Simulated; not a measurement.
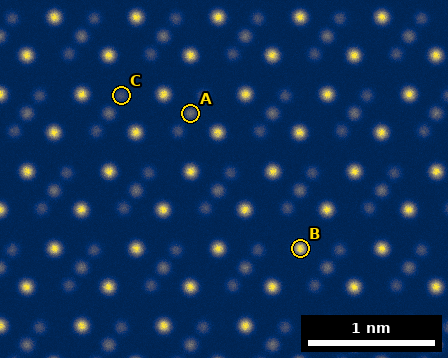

Z-contrast image of Cs₂SeCl₆ (Fm-3m, No. 225) along [110]. Simulation: incoherent imaging, intensity Z^1.7 per atom, probe width 0.78 Å, thin sample. Shot noise was added. Structure: the geometry relaxed with the program, DFT, PAW plane waves, pbe.

```yaml
crystal:
  lattice:
    - [10.66751, 0.00000, 0.00000]
    - [0.00000, 10.66751, 0.00000]
    - [0.00000, 0.00000, 10.66751]
  atoms:
    - { symbol: Se, position: [0.00000, 0.00000, 0.00000] }
    - { symbol: Cs, position: [0.25000, 0.75000, 0.75000] }
    - { symbol: Cs, position: [0.25000, 0.25000, 0.75000] }
    - { symbol: Cl, position: [0.22885, 0.00000, 0.00000] }
    - { symbol: Cl, position: [0.50000, 0.72885, 0.00000] }
    - { symbol: Cl, position: [0.77115, 0.00000, 0.00000] }
    - { symbol: Cl, position: [0.50000, 0.27115, 0.00000] }
    - { symbol: Cl, position: [0.50000, 0.00000, 0.72885] }
    - { symbol: Cl, position: [0.00000, 0.00000, 0.77115] }
    - { symbol: Se, position: [0.00000, 0.50000, 0.50000] }
    - { symbol: Cs, position: [0.25000, 0.25000, 0.25000] }
    - { symbol: Cs, position: [0.25000, 0.75000, 0.25000] }
    - { symbol: Cl, position: [0.22885, 0.50000, 0.50000] }
    - { symbol: Cl, position: [0.50000, 0.22885, 0.50000] }
    - { symbol: Cl, position: [0.77115, 0.50000, 0.50000] }
    - { symbol: Cl, position: [0.50000, 0.77115, 0.50000] }
    - { symbol: Cl, position: [0.50000, 0.50000, 0.22885] }
    - { symbol: Cl, position: [0.00000, 0.50000, 0.27115] }
    - { symbol: Se, position: [0.50000, 0.00000, 0.50000] }
    - { symbol: Cs, position: [0.75000, 0.75000, 0.25000] }
    - { symbol: Cs, position: [0.75000, 0.25000, 0.25000] }
    - { symbol: Cl, position: [0.72885, 0.00000, 0.50000] }
    - { symbol: Cl, position: [0.00000, 0.72885, 0.50000] }
    - { symbol: Cl, position: [0.27115, 0.00000, 0.50000] }
    - { symbol: Cl, position: [0.00000, 0.27115, 0.50000] }
    - { symbol: Cl, position: [0.00000, 0.00000, 0.22885] }
    - { symbol: Cl, position: [0.50000, 0.00000, 0.27115] }
    - { symbol: Se, position: [0.50000, 0.50000, 0.00000] }
    - { symbol: Cs, position: [0.75000, 0.25000, 0.75000] }
    - { symbol: Cs, position: [0.75000, 0.75000, 0.75000] }
    - { symbol: Cl, position: [0.72885, 0.50000, 0.00000] }
    - { symbol: Cl, position: [0.00000, 0.22885, 0.00000] }
    - { symbol: Cl, position: [0.27115, 0.50000, 0.00000] }
    - { symbol: Cl, position: [0.00000, 0.77115, 0.00000] }
    - { symbol: Cl, position: [0.00000, 0.50000, 0.72885] }
    - { symbol: Cl, position: [0.50000, 0.50000, 0.77115] }
```

Name the elements in each circled column.

Answer. A: Se (1 Se per 7.54 Å along the beam; about 40 % of the brightest peak). B: Cs + Cl (1 Cs and 1 Cl per 7.54 Å along the beam; the brightest kind). C: Cl (2 Cl per 7.54 Å along the beam; about 25 % of the brightest peak). Brightness is counted from the darkest point of the image.

Timing: the run behind this (9 atoms in its input) needed 68 s on 2 threads of Arm Neoverse V1, with a peak memory of 0.71 GiB. The command was `dft run input.yaml --threads 2 --pin off --max-ram 3584MiB --backend cpu --events-out ev --progress --plain --runs-dir out`. The host was shared with other jobs. The program was a development build.
